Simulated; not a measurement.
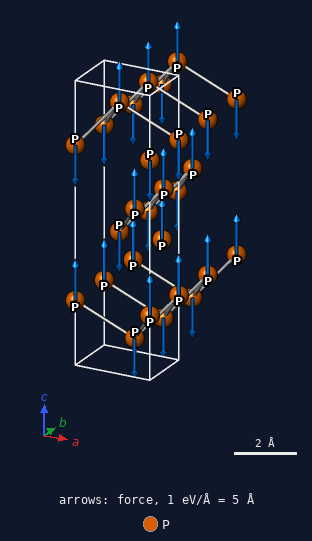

Starting geometry of crystalline P (set up in R-3m) with the computed forces as blue arrows. The picture is a ball-and-stick view of the conventional cell (3 times the calculation's cell), repeated 1 × 3 × 1 with one cell outlined, seen slightly off an axis. Lengths and directions refer to the drawn axes.

Method: DFT PBE+D3(BJ), scalar-relativistic, plane waves, PAW.

Input
```yaml
crystal:
  lattice:
    - [1.725725178, 0.9963478961, 3.1296800121]
    - [-1.725725178, 0.9963478961, 3.1296800121]
    - [0.0, -1.9926957921, 3.1296800121]
  atoms:
    - { symbol: P, position: [0.22708025, 0.22708025, 0.22708025] }
    - { symbol: P, position: [0.77291975, 0.77291975, 0.77291975] }
basis:
  ecutwfc: 420
kpoints:
  mp_grid: { grid: [12, 12, 12] }
hamiltonian:
  xc: pbe
  dispersion: d3bj
scf:
  occupations: { method: gaussian, width: 0.1 }
output:
  forces: true
  stress: true
  eigenvalues: true
  write_density: true
  write_potential: true
  elf: true
  volumetric_format: npy
relax:
  adjacent_minimum: "off"
  f_tol: 0.005
  max_steps: 80
  cell: { stress_tol: 0.05 }
```

Command:
```bash
dft run input.yaml --threads 1 --pin off --max-ram 2560MiB --backend cpu --events-out ev --progress --plain --runs-dir out
```

Is this structure relaxed? If not, where do the atoms go?

It isn't relaxed: the largest force vector, on P atoms, is 0.28 eV/Å. The atoms end up moving mostly along the starting forces (cosine between the two patterns 1.00). After 5 accepted moves (6 points after the start) the energy has fallen by 24.3 meV per atom. The largest force component goes from 0.28 to 0.0027 eV/Å. The pressure goes from −2.60 to −0.02 GPa. The SCF was repeated once at an unchanged geometry on a basis and grid sized afresh for the cell, which shifted the energy by 0.1 meV per atom at most. The largest moves relative to the cell, 0.058 Å, are those of P1 and P2. P1 goes along +c. The drawn cell changes as follows: a = b 3.451 → 3.428 Å (−0.7 %), c 9.389 → 8.757 Å (−6.7 %); the volume changes by −8.0 %. Some distances before and after: P1–P2 2.293 → 2.301 Å. The space group stays R-3m (No. 166). The run took 29 s on 1 thread of Arm Neoverse V1, with other jobs on the host, peak memory 0.34 GiB.
